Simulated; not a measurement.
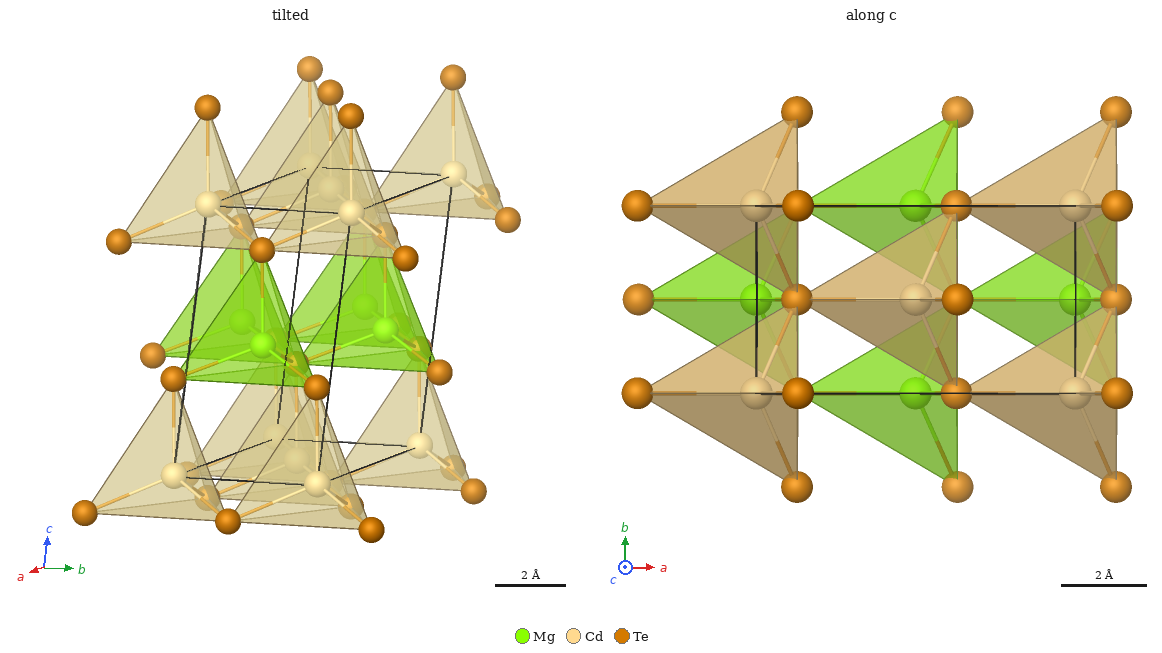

The figure gives a polyhedral picture of the atoms, viewed slightly off an axis and along the c axis. The parallelepiped is the conventional unit cell. Some neighbours outside the box are added.

MgCdTe$_{2}$, space group Cm (No. 8), a = 7.985 Å, b = 4.423 Å, c = 7.959 Å, α = 90.00°, β = 109.54°, γ = 90.00°. Provenance: a structure listed in the Materials Project. The cell was then strained or its atoms displaced on purpose. It was the input of a calculation with the program.

This one geometry was computed with an electronic-structure code (DFT, plane waves, PAW) at three levels of theory: r2SCAN, PBE and HSE06. It was relaxed with r2SCAN and then strained.

### How does the band gap change with the level of theory?

PBE: a gap of 1.30 eV, direct; r2SCAN: a gap of 1.83 eV, direct; HSE06: a gap of 2.16 eV, direct.

### Collect the results in a table.

| level | cutoff (eV) | k-mesh of the run's cell | gap (eV) | pressure (GPa) |
| --- | --- | --- | --- | --- |
| r2SCAN | 500 | 6×6×6 | 1.83 | 1.7 |
| PBE | 420 | 6×6×6 | 1.30 | 2.6 |
| HSE06 | 420 | 4×4×4 | 2.16 | 1.8 |

Gaps are taken on the k-mesh or band path of each run.

Wall-clock times with 4 atoms in the input: PBE single point, 9.6 s; r2SCAN single point, 19 s; HSE06 single point, 2 min. They ran on 4 threads of Arm Neoverse V2. Each time covers all that its run computed. The hosts were shared with other jobs. The program was a development build.
